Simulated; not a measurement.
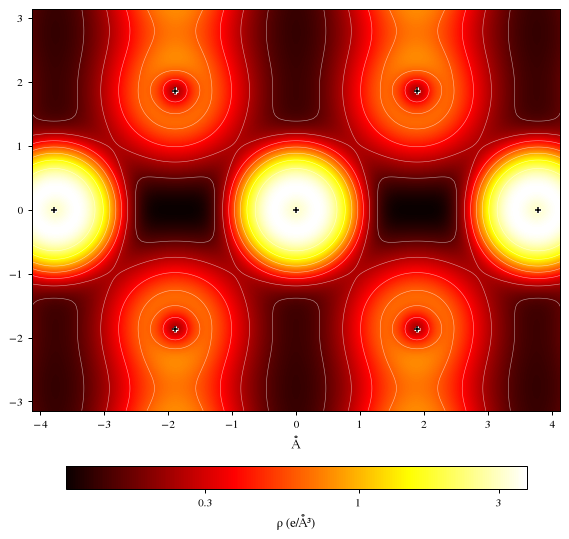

The valence electron density on a plane through atoms (crosses mark nuclei in the plane).

Computed with DFT PBE, scalar-relativistic, plane waves, PAW.

Candidates:
A. ScPt, a = 3.30 Å, b = 3.30 Å, c = 3.30 Å, α = 90.00°, β = 90.00°, γ = 90.00°. Space group Pm-3m; computed without spin polarisation.
B. TiB2, a = 3.03 Å, b = 3.03 Å, c = 3.22 Å, α = 90.00°, β = 90.00°, γ = 120.00°. Space group P6/mmm; computed without spin polarisation.
C. YB2, a = 3.23 Å, b = 3.23 Å, c = 3.78 Å, α = 90.00°, β = 90.00°, γ = 120.00°. Space group P6/mmm; changed on purpose from its base cell (volume × 0.94, shape and atoms relaxed); computed pressure about 11 GPa in this cell; computed without spin polarisation.

**Which system is this?**

Candidate C: YB2 on the (110) plane of the conventional cell, which holds Y and B. Y–B (2.66 Å): ρ at the midpoint is about 0.24 e/Å³.

Wall time of the runs: PBE fixed-volume relaxation (3 atoms), 16 s; PBE cell relaxation (2 runs, 2 to 3 atoms), 22 to 25 s each. They ran on one thread of Arm Neoverse V1. Each time covers all that its run computed. The hosts were shared with other jobs. The program was a development build.
